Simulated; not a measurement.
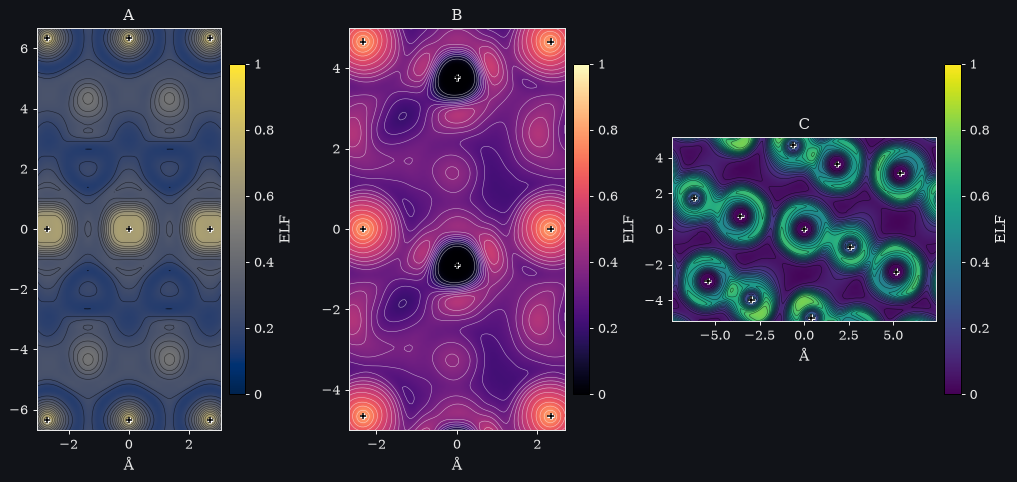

The ELF of 3 systems, each on a plane through atoms (crosses mark nuclei in the plane).

Computed with an electronic-structure code, Kohn-Sham DFT of a periodic cell, PBEsol, built-in PAW.

System 1: Te3As2, the (010) plane of the conventional cell. Space group C2/m.

System 2: NiPt, the (100) plane of the conventional cell. Space group R-3m; a structure from a database of computed crystals, not necessarily the ambient phase; computed pressure about −9 GPa in this cell.

```
Pt Ni
1.0
     2.70720    0.00000    0.00000
    -1.35360    2.34450    0.00000
     0.00000    0.00000   12.68894
Pt Ni
3 3
Direct
  0.33333 0.66667 0.16667
  0.00000 0.00000 0.50000
  0.66667 0.33333 0.83333
  0.00000 0.00000 0.00000
  0.66667 0.33333 0.33333
  0.33333 0.66667 0.66667
```

System 3: BeAu, the (010) plane of the conventional cell. Space group P2₁3.

```xyz
8
Lattice="4.6609 0.0000 0.0000 0.0000 4.6609 0.0000 0.0000 0.0000 4.6609" Properties=species:S:1:pos:R:3 pbc="T T T"
Au    3.9413    3.0500    1.6108
Au    3.0500    1.6108    3.9413
Au    1.6108    3.9413    3.0500
Au    0.7196    0.7196    0.7196
Be    0.7186    1.6119    3.0490
Be    1.6119    3.0490    0.7186
Be    3.0490    0.7186    1.6119
Be    3.9423    3.9423    3.9423
```

Match each panel to its system.

Answer. Panel A is system 2, NiPt: the plane holds Pt and Ni. Pt–Pt (2.71 Å): the ELF is about 0.30 at the midpoint: no localised pair shows between them. Panel B is system 3, BeAu: the plane holds Au and Be. Be–Au (2.50 Å): the ELF is about 0.40 at the midpoint. Panel C is system 1, Te3As2: the plane holds Te and As. Te–As (2.67 Å): the ELF peaks at about 0.70 between the atoms.

Wall time of the runs: PBEsol single point (2 atoms), 2.7 s on 2 threads; PBEsol cell relaxation (2 runs, 8 to 10 atoms), 16 s to 2.4 min each on 4 threads. They ran on Arm Neoverse V2. Launch command of the longest: `dft run input.yaml --threads 4 --pin off --max-ram 11264MiB --backend cpu --events-out ev --progress --plain --runs-dir out`. Each time covers all that its run computed. The hosts were shared with other jobs. The program was a development build.
